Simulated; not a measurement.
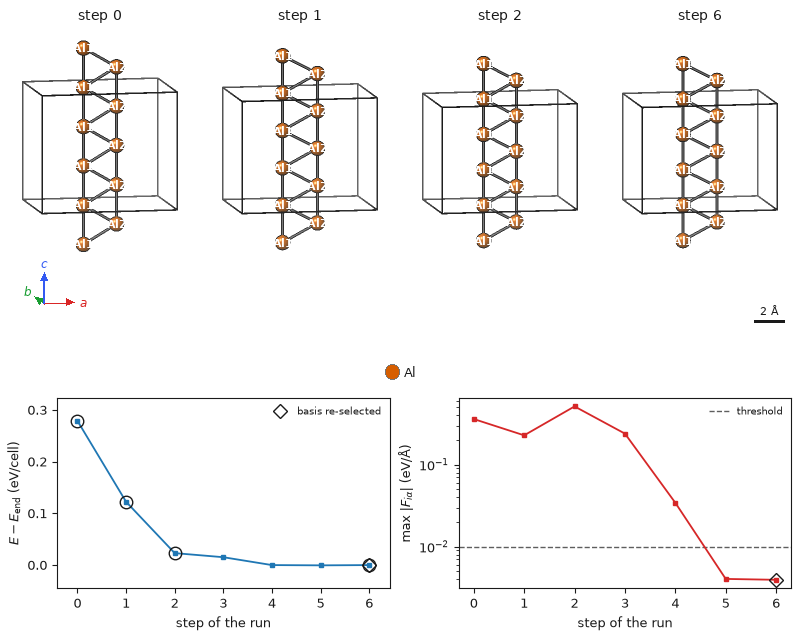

Frames of a relaxation of a wire of composition Al, marked on the history of the run. The picture is a ball-and-stick view of the 3 repeat of the cell, with the vacuum cut short, seen slightly off an axis.

Case: strip chain of atoms.

All numbers below come from DFT PBE, scalar-relativistic, plane waves, PAW.

The input:
```yaml
crystal:
  lattice:
    - [11.3, 0.0, 0.0]
    - [0.0, 9.3, 0.0]
    - [0.0, 0.0, 2.7262854252]
  atoms:
    - { symbol: Al, position: [0.3975765202, 0.5, 0.0], spin: 0.5 }
    - { symbol: Al, position: [0.6024234798, 0.5, 0.5], spin: 0.5 }
basis:
  ecutwfc: 420
kpoints:
  mp_grid: { grid: [1, 1, 24] }
hamiltonian:
  xc: pbe
scf:
  occupations: { method: gaussian, width: 0.05 }
output:
  forces: true
  stress: true
  eigenvalues: true
  populations: true
  write_density: true
  write_potential: true
  elf: true
  volumetric_format: npy
magnetization:
  spin_polarized: true
relax:
  adjacent_minimum: "off"
  f_tol: 0.01
  max_steps: 45
  cell: { fix: [a, b, alpha, beta, gamma], stress_tol: 0.03 }
```

Command:
```bash
dft run input.yaml --threads 2 --pin off --max-ram 5120MiB --backend cpu --events-out ev --progress --plain --runs-dir out
```

What happens along the run?

The largest moves relative to the layer's centre, 0.034 Å, are those of Al1 and Al2. Along the periodic axis the drawn cell goes c 8.179 → 7.367 Å (−9.9 %). Among the contacts that change: Al1–Al1 2.726 → 2.456 Å, Al1–Al2 2.686 → 2.681 Å. Bond angles that change, for instance: Al1–Al1–Al2 120.5° → 117.3°, Al1–Al1–Al2 59.5° → 62.7°. The energy falls by 0.279 eV per cell of the calculation in 5 accepted moves (6 points after the start). The largest force component goes from 0.36 to 0.0039 eV/Å. The SCF was repeated once at an unchanged geometry on a basis and grid sized afresh for the cell, which shifted the energy by 0.5 meV per cell of the calculation at most. The program noted that the starting moments weren't kept. The run may lie on a higher electronic state than the lowest, so the end point isn't shown to be the ground-state structure. From step 0 to 1: Al atoms move most (0.06 Å), energy −0.157 eV per cell of the calculation. From step 1 to 2: Al atoms move most (0.08 Å), energy −99.3 meV per cell of the calculation. From step 2 to 6: Al atoms move most (0.05 Å), energy −23.2 meV per cell of the calculation.

| step | E − E(0), meV/atom | largest force component, eV/Å | note |
| --- | --- | --- | --- |
| 0 | 0.00 | 0.3611 |  |
| 1 | -78.26 | 0.2284 |  |
| 2 | -127.89 | 0.5148 |  |
| 3 | -131.85 | 0.2396 |  |
| 4 | -139.47 | 0.0343 |  |
| 5 | -139.73 | 0.0040 |  |
| 6 | -139.47 | 0.0039 | same geometry, new basis |

Limits of the set-up: the k-point mesh is coarse for a cell with partly filled bands.

Run time: the PBE cell relaxation behind this (2 atoms in its input) needed 69 s (wall time) on 2 threads of Intel Xeon at 2.5 GHz (Skylake/Cascade Lake), with a peak memory of 0.51 GiB. The host was shared with other jobs. The program was a development build.
